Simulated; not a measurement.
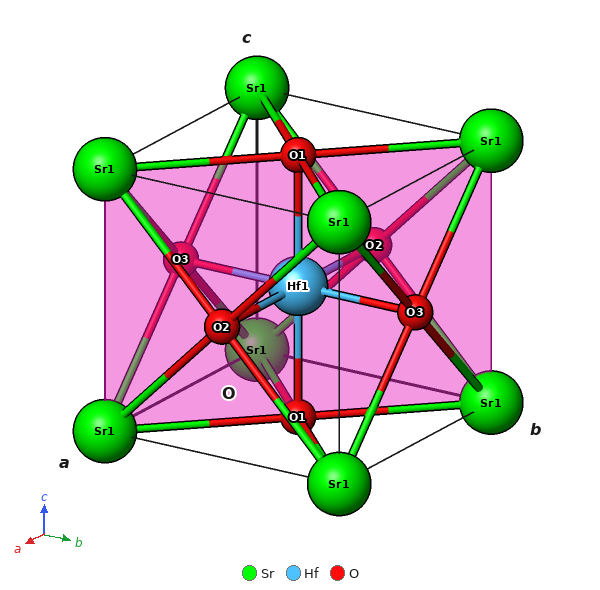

The shaded plane is a symmetry element of the crystal. Crystal: SrHfO₃, a calculation's input that goes back to an entry of the Crystallography Open Database (an earlier step may have relaxed or displaced it). All values are computed from the atomic coordinates in the standard setting (tolerance 0.002 Å).

a = 4.069 Å, b = 4.069 Å, c = 4.069 Å, α = 90.00°, β = 90.00°, γ = 90.00°.

```json
{"atom": "Sr1", "x": "0.0000", "y": "0.0000", "z": "0.0000"}
{"atom": "Hf1", "x": "0.5000", "y": "0.5000", "z": "0.5000"}
{"atom": "O1", "x": "0.5000", "y": "0.5000", "z": "0.0000"}
{"atom": "O2", "x": "0.0000", "y": "0.5000", "z": "0.5000"}
{"atom": "O3", "x": "0.5000", "y": "0.0000", "z": "0.5000"}
```

Q: Is it a mirror or a glide plane, and what is the operation?

A: It is a mirror plane, parallel to (1 1 0), through (1/2, 1/2, 1/2): x, y, z → −y+1, −x+1, z.

Q: Onto which atom does it carry each atom (up to whole multiples of a, b and c)?

A: Sr1 → Sr1, Hf1 → Hf1, O1 → O1, O2 → O3, O3 → O2.

Q: What is the crystal's space group?

A: Pm-3m (No. 221).

The run behind this (5 atoms in its input) took 35 s of wall time on 2 threads (processor not recorded). The program was a development build.
